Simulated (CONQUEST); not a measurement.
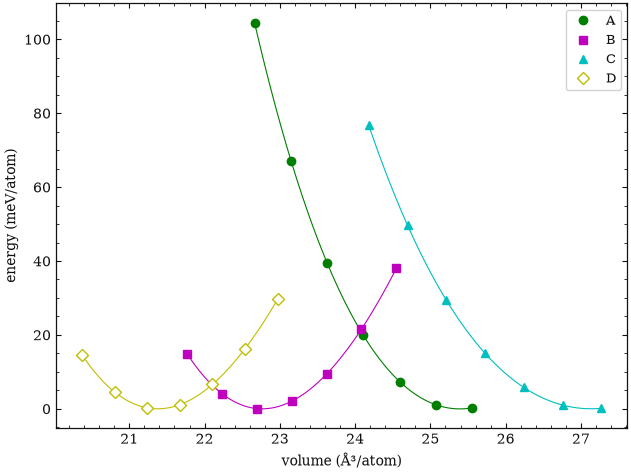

The plot gives the computed energy against volume, with one curve for each compound, for HfS₂, SnSe₂, Te₂Pd and TiSe₂ (all in space group P-3m1 (No. 164)). The labels are replaced by letters.

Calculation (CONQUEST 1.3): DFT in numerical atomic orbitals with pseudopotentials, no spin polarisation; energies at scaled volumes of the given cell, shape and fractions fixed, counted from the fit's minimum, third-order Birch-Murnaghan fit. Level: PBEsol.

occupations Fermi–Dirac; smearing width 0.05 eV; potentials PseudoDojo NC PBEsol.

### Which letter stands for which compound?

A: Te2Pd; B: HfS2; C: SnSe2; D: TiSe2.

Note: shape and atomic fractions are frozen while scaling, which makes layered, chain and framework solids too stiff.

Timing: 4 timed runs behind this (PBEsol equation of state) took 4.5 to 19 min of wall time each, on one thread of various AMD EPYC and Intel Xeon processors. The hosts were shared with other jobs.
